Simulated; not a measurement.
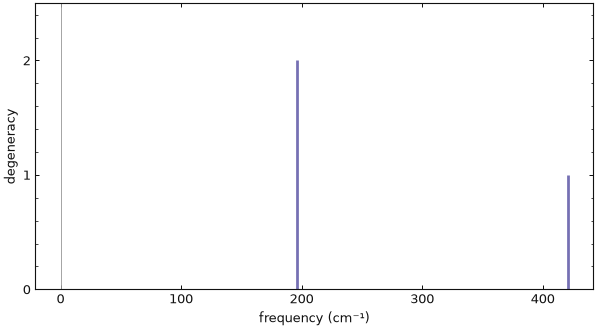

Zone-centre optical phonon frequencies (the three acoustic modes are left out) for Al, space group P6_3/mmc (No. 194).

No frequency is imaginary, so the structure is stable to these displacements (zone-boundary modes weren't tested here). The highest mode lies at 421.0 cm⁻¹. The optical modes lie at 195.8 (×2), 421.0 cm⁻¹.

Method: harmonic phonon frequencies at the zone centre with atoms at rest in the given cell, without the long-range term of polar modes, the three translations left out, imaginary frequencies are negative; plane waves with PAW datasets, Γ-centred k mesh. Level: LDA, no spin polarisation.

wave cutoff 420 eV; k mesh 18×18×10; occupations Fermi–Dirac; smearing width 0.15 eV; pressure 18 GPa; phonon method linear response.

Starting cell:
```
CELL_PARAMETERS angstrom
2.67670 0.00000 0.00000
-1.33835 2.31809 0.00000
0.00000 0.00000 4.38837
ATOMIC_POSITIONS crystal
Al 0.66667 0.33333 0.75000
Al 0.33333 0.66667 0.25000
```

Note: metal sensitive to the k mesh.

Timing: the LDA phonon run behind this took 11 s on one thread of Intel Xeon 6975P-C (Granite Rapids), with a peak memory of 0.62 GiB. The command was `dft run input.yaml --threads 1 --pin off --max-ram 3072MiB --backend cpu --events-out ev --progress --plain --runs-dir out`. The host was shared, and the program was a development build.
